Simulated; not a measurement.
# Fermi surface of CuTe (Pmmn)

```
Cu Te
1.0
     3.15500    0.00000    0.00000
     0.00000    4.09200    0.00000
     0.00000    0.00000    6.95600
Cu Te
2 2
Direct
  0.00000 0.50000 0.45270
  0.50000 0.00000 0.54730
  0.00000 0.00000 0.22130
  0.50000 0.50000 0.77870
```

The calculation used DFT LDA, scalar-relativistic, plane waves, PAW; levels and slopes on a dense k mesh at the converged density. No spin polarisation. k mesh for the levels: 26×20×12. The geometry was not relaxed (residual pressure −5 GPa, largest force 0.6 eV/Å).

Part 1: The sheets

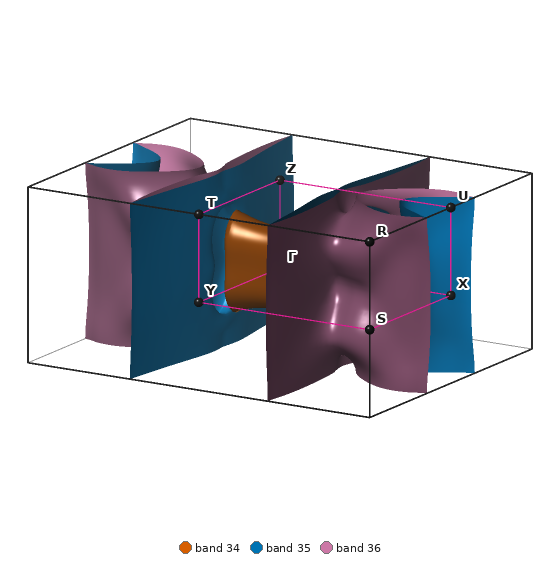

Fermi surface of this crystal. Each colour is one band. The brighter face of a sheet looks towards empty states.

Question: What does each sheet look like, and where are the electron and hole pockets?

Answer: Three bands cross the Fermi level.

Band 34: one hole pocket centred at Γ (1.7 % of the zone).
Band 35: one open hole tube parallel to Γ–Z and open, warped sheets that part slabs of filled states from slabs of empty ones.
Band 36: an open sheet between a empty part that runs through the repeated zones in all directions and a filled one that does so in two.

Part 2: Speeds

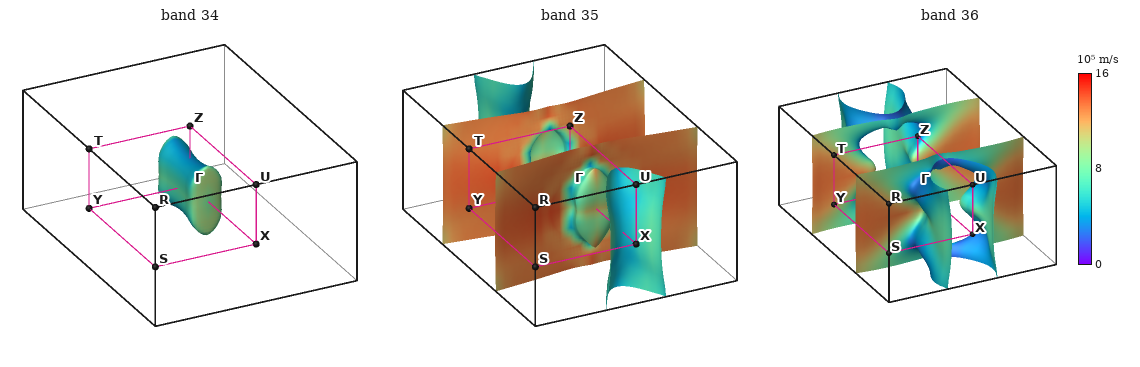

Fermi surface of this crystal, coloured by the Fermi speed.

Question: How fast are the electrons on each sheet?

Answer: Band 34: 3.8 to 11 × 10⁵ m/s over most of the sheet, 6.3 × 10⁵ m/s on average over states. Band 35: 4.6 to 14 × 10⁵ m/s over most of the sheet, 9.0 × 10⁵ m/s on average over states. Band 36: 2.8 to 13 × 10⁵ m/s over most of the sheet, 5.8 × 10⁵ m/s on average over states.

Question: Which of these bands adds most to the density of states at the Fermi level?

Answer: Band 36, with 0.87 of 1.6 states/eV per cell.

Part 3: Cuts and bands

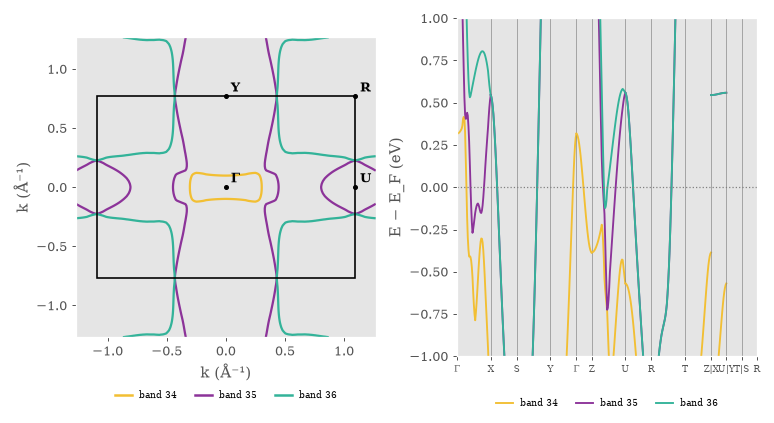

This crystal: cut through the Fermi surface in the plane through Γ, U and Y, and the bands that cross the Fermi level.

Question: For each band, read its level at the labelled points (eV from the Fermi level).

Answer:
| band | Γ | X | Z | U | Y | S |
| --- | --- | --- | --- | --- | --- | --- |
| band 34 | +0.32 | below | −0.39 | −0.57 | below | below |
| band 35 | above | +0.55 | above | +0.56 | above | below |
| band 36 | above | +0.55 | above | +0.56 | above | below |

Negative values are filled states; "above" and "below" lie outside the plotted window.

Part 4: Quantum oscillations

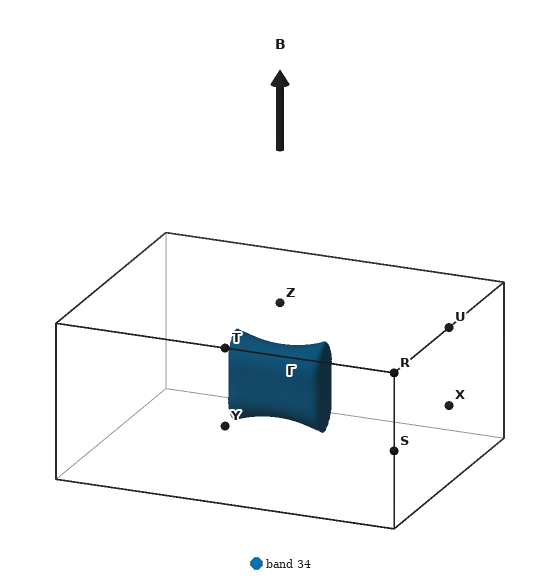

A band of this crystal with a closed pocket at the Fermi level (other bands may have more); the arrow B points along [001]. One band is drawn. The brighter face of a sheet looks towards empty states. Conventional cell: a = 3.16 Å, b = 4.09 Å, c = 6.96 Å, α = 90.00°, β = 90.00°, γ = 90.00°.

Question: Estimate the largest cross-section normal to [001], and the quantum-oscillation frequency for a field along [001], of the pocket of band 34 at Γ.

Answer: The hole pocket of band 34 at Γ: about 0.12 Å⁻², so F = ħA/2πe ≈ 1.2 kT; it holds 0.033 holes per cell.

Part 5: Weight on the atoms

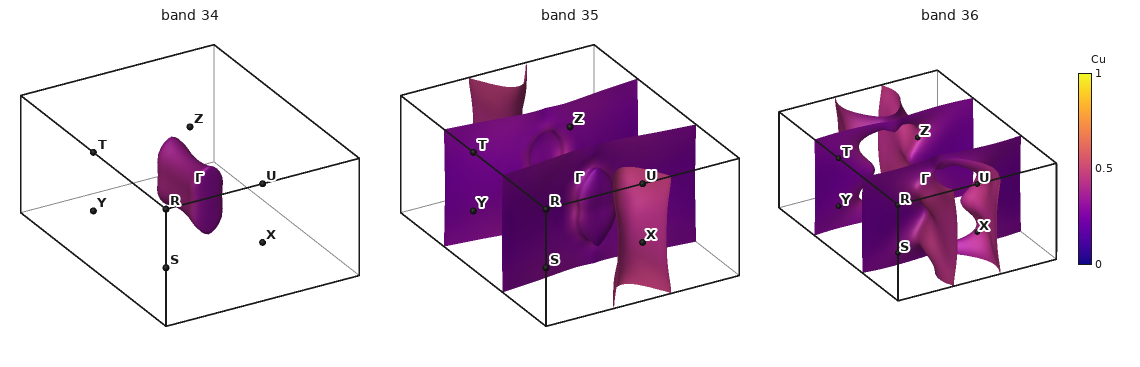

Fermi surface of this crystal, coloured by the weight of the states on Cu (Voronoi cells).

Question: How much Cu character do the sheets have, and what else?

Answer: Band 34: Te (62 %) and Cu (38 %). Band 35: Te (63 %) and Cu (37 %). Band 36: Te (62 %) and Cu (38 %).

Spin-orbit coupling is left out; with Te it can split, shift or remove sheets. Necks and pockets thinner than about two mesh steps aren't resolved, so separate pockets may in truth be joined.

The run (self-consistency and the dense mesh) took 4.3 min on 1 thread of Intel(R) Xeon(R) Platinum 8259CL CPU @ 2.50GHz (Skylake/Cascade Lake) (shared host), peak memory 1.8 GiB.
